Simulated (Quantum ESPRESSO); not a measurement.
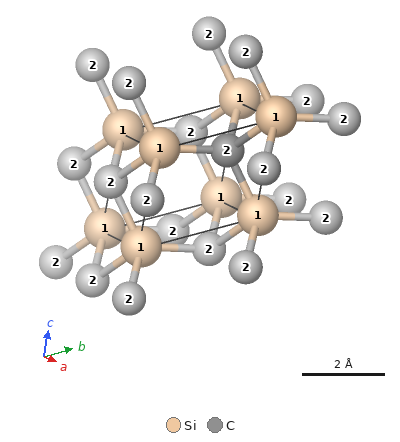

The starting structure (ball-and-stick view of the cell of the calculation, seen slightly off an axis; neighbours outside the cell are drawn fainter; atoms are numbered from 1 in the order of the input). An atom can appear more than once, as a periodic image.

**Geometry relaxation of SiC**

System: SiC (P1, 2 atoms in the cell).
Method: Kohn-Sham DFT of a periodic cell, PBE with D3(BJ), SG15 PBE 1.2, no spin polarisation (Quantum ESPRESSO 7.5).

The structure derives from an entry of the Crystallography Open Database.

Output:
```
Step          Energy          fmax
BFGS:    0     -262.977440        3.639987
BFGS:    1     -263.261315        1.895810
BFGS:    2     -263.366431        0.363427
BFGS:    3     -263.369085        0.162042
BFGS:    4     -263.369753        0.017646
converged True
energy -263.36975311 eV
forces (eV/A)
[[-0.003852 -0.016936 -0.00312 ]
 [ 0.003852  0.016936  0.00312 ]]
stress (eV/A^3, Voigt)
[-3.97195e-03 -3.97103e-03 -3.97195e-03  8.35500e-05  3.68180e-04
  6.79400e-05]
Fermi level 10.3170 eV
```

Trajectory as extended XYZ (Å, eV, eV/Å), 5 frames, from step=0 to step=4:
```
2
Lattice="0.0000 2.1740 2.1740 2.1740 0.0000 2.1740 2.1740 2.1740 0.0000" Properties=species:S:1:pos:R:3:forces:R:3 step=0 energy=-262.97744
Si    0.0983    2.1911    2.2061   -3.5241   0.1590  -0.8970
C     3.1627    3.2439    3.2289    3.5241  -0.1590   0.8970
2
Lattice="0.0000 2.1740 2.1740 2.1740 0.0000 2.1740 2.1740 2.1740 0.0000" Properties=species:S:1:pos:R:3:forces:R:3 step=1 energy=-263.26132
Si    0.0480    2.1934    2.1933   -1.7528  -0.5124  -0.5091
C     3.2130    3.2416    3.2417    1.7528   0.5124   0.5091
2
Lattice="0.0000 2.1740 2.1740 2.1740 0.0000 2.1740 2.1740 2.1740 0.0000" Properties=species:S:1:pos:R:3:forces:R:3 step=2 energy=-263.36643
Si   -0.0068    2.1791    2.1776    0.2646  -0.2018  -0.1460
C     3.2678    3.2559    3.2574   -0.2646   0.2018   0.1460
2
Lattice="0.0000 2.1740 2.1740 2.1740 0.0000 2.1740 2.1740 2.1740 0.0000" Properties=species:S:1:pos:R:3:forces:R:3 step=3 energy=-263.36908
Si   -0.0016    2.1772    2.1762    0.0646  -0.1223  -0.0844
C     3.2626    3.2578    3.2588   -0.0646   0.1223   0.0844
2
Lattice="0.0000 2.1740 2.1740 2.1740 0.0000 2.1740 2.1740 2.1740 0.0000" Properties=species:S:1:pos:R:3:forces:R:3 step=4 energy=-263.36975
Si    0.0001    2.1744    2.1741   -0.0039  -0.0169  -0.0031
C     3.2609    3.2606    3.2609    0.0039   0.0169   0.0031
```

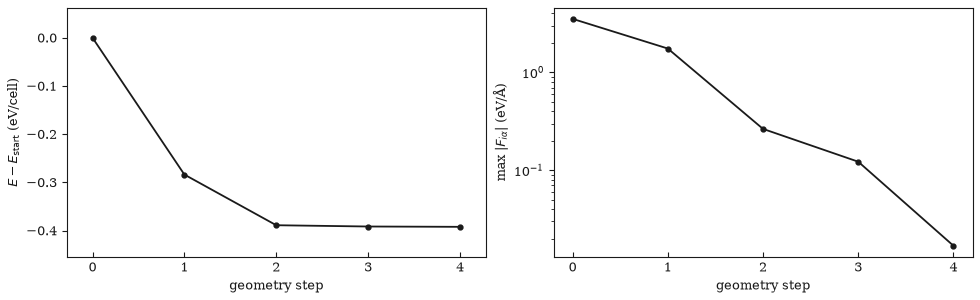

Progress of the relaxation, step by step (steps are counted from 0).

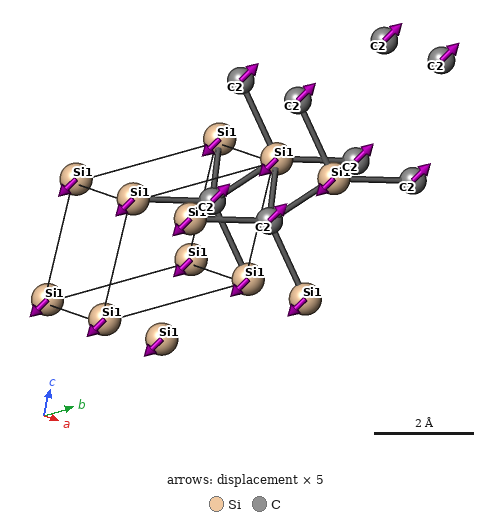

The starting structure with the displacements as pink arrows, magnified 5 times (ball-and-stick view of the cell of the calculation, repeated 2 × 2 × 2, seen slightly off an axis). The energy falls by 0.392 eV per cell of the calculation in 4 geometry steps. Largest force component: 3.5 eV/Å at the start, 0.017 eV/Å at the end. The largest moves, 0.10 Å, are those of Si1 and C2. By element the largest moves are Si 0.10 Å, C 0.10 Å. The cell doesn't change. Among the contacts that change: Si1–C2 2.057 → 1.883 Å. Among the angles that change: C2–Si1–C2 119.7° → 109.5°, Si1–C2–Si1 119.7° → 109.5°, Si1–C2–Si1 100.2° → 109.5°. The space group (tolerance 0.01 Å) goes from P1 (No. 1) to F-43m (No. 216). (Atoms are counted from 1 in the order of the input.)

The run was set up as follows.

Input file:
```python
import numpy as np
from ase.calculators.espresso import Espresso, EspressoProfile
from ase.io import read

atoms = read('SiC.xyz')

input_data = {
    'control': {'calculation': 'scf', 'prefix': 'pwscf', 'outdir': './tmp', 'tprnfor': True, 'tstress': True, 'disk_io': 'low'},
    'system': {'ecutwfc': 70.0, 'nbnd': 9, 'occupations': 'smearing', 'smearing': 'fd', 'degauss': 0.00999582, 'vdw_corr': 'grimme-d3', 'dftd3_version': 4, 'nosym': True},
    'electrons': {'conv_thr': 4e-10, 'electron_maxstep': 120, 'mixing_beta': 0.5},
}
pseudopotentials = {'C': 'C_ONCV_PBE-1.2.upf', 'Si': 'Si_ONCV_PBE-1.2.upf'}
profile = EspressoProfile(command='pw.x', pseudo_dir='pseudo')
dft = Espresso(profile=profile, input_data=input_data, pseudopotentials=pseudopotentials, kpts=(8, 8, 8), koffset=(0, 0, 0))
atoms.calc = dft

from ase.optimize import BFGS
done = BFGS(atoms, trajectory='opt.traj').run(fmax=0.02, steps=30)
print('converged', done)
print(f'energy {atoms.get_potential_energy():.8f} eV')
print('forces (eV/A)')
print(np.round(atoms.get_forces(), 6))
print('stress (eV/A^3, Voigt)')
print(np.round(atoms.get_stress(), 8))
print(f'Fermi level {dft.get_fermi_level():.4f} eV')
```

File SiC.xyz:
```
2
Lattice="0.0000000000 2.1740000000 2.1740000000 2.1740000000 0.0000000000 2.1740000000 2.1740000000 2.1740000000 0.0000000000" Properties=species:S:1:pos:R:3 pbc="T T T"
Si     0.0983282373      2.1910950751      2.2061177194
C      3.1626717627      3.2439049249      3.2288822806
```

Run as:
```bash
OMP_NUM_THREADS=1 python run.py
```

Summary:

| quantity | value |
| --- | --- |
| outcome | converged |
| space group (tolerance 0.01 Å) | P1 (1) → F-43m (216) |
| electrons treated | 8 |
| free energy | −263.3698 eV |
| Fermi energy | 10.317 eV |
| gap on the k-point mesh | 1.37 eV |
| pressure | 0.64 GPa |
| final volume | 20.55 Å³ |
| largest force (length of the vector) at the end | 0.018 eV/Å |
| final cell | a = 3.075 Å, b = 3.075 Å, c = 3.075 Å, α = 60.00°, β = 60.00°, γ = 60.00° |
| hardware | 1 thread of Intel Xeon (Granite Rapids), 16 GiB of memory available, shared host |
| wall time | 1.8 min |
| peak memory | 0.09 GiB |

Notes:

Settings noted for this run: k set to [8, 8, 8] (from [6, 6, 6]); nosym set to true.
